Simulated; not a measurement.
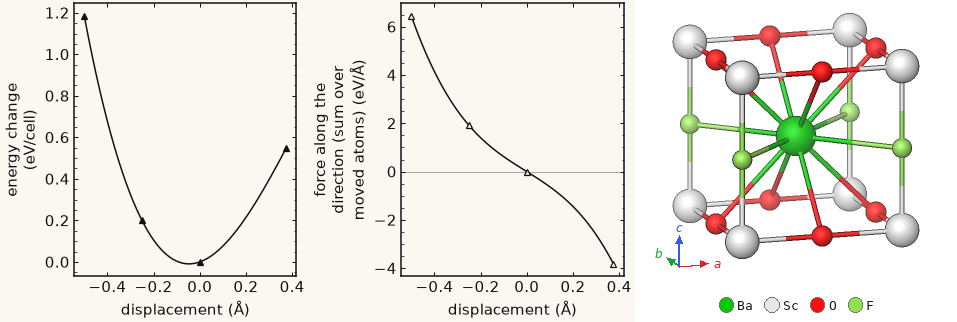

How it was computed, with an electronic-structure code: all atoms of one element of a crystal moved along a line, all else fixed, by plane-wave density functional theory with PAW datasets, free energies less that of the undisturbed cell; scalar-relativistic. Level: PBEsol, no spin polarisation.

```json
{"setting": "wave cutoff", "value": "420 eV"}
{"setting": "k mesh", "value": "6×6×6"}
{"setting": "occupations", "value": "Gaussian"}
{"setting": "smearing width", "value": "0.05 eV"}
{"setting": "k shift", "value": "(0, 0, 0) (mesh steps)"}
{"setting": "start", "value": "as given"}
{"setting": "moved element", "value": "Sc"}
{"setting": "direction", "value": "(0.7071, 0.7071, 0) (Cartesian unit vector)"}
```

The given structure:
```xyz
5
Lattice="4.2069 0.0000 0.0000 0.0000 4.2069 0.0000 0.0000 0.0000 4.2114" Properties=species:S:1:pos:R:3 pbc="T T T"
Ba    2.1035    2.1035    2.1057
Sc    0.0000    0.0000    0.0000
O     2.1035    0.0000    0.0000
O     0.0000    2.1035    0.0000
F     0.0000    0.0000    2.1057
```

**Figure.** Energy change and force along the direction (sum over moved atoms) against displacement for BaScO₂F, space group P4/mmm (No. 123). The cell is drawn beside the plot.

The energy rises on both sides of the starting structure, which is therefore the lowest of these points. The energy change is 1.19 eV/cell at displacement −0.500 Å and 0.55 eV/cell at 0.375 Å; the lowest computed point is at displacement 0.000 Å (0.00 eV/cell). The force along the direction (sum over moved atoms) falls from 6.5 eV/Å at displacement −0.500 Å to −3.8 eV/Å at 0.375 Å, and changes sign near 0.00 Å.

Limits of the calculation: reference crystal is not relaxed.

Cost: 4 of the runs behind this (PBEsol single point; inputs of 5 atoms) took 4.3 to 8.8 s of wall time each, on one thread (processor not recorded). The program was a development build.
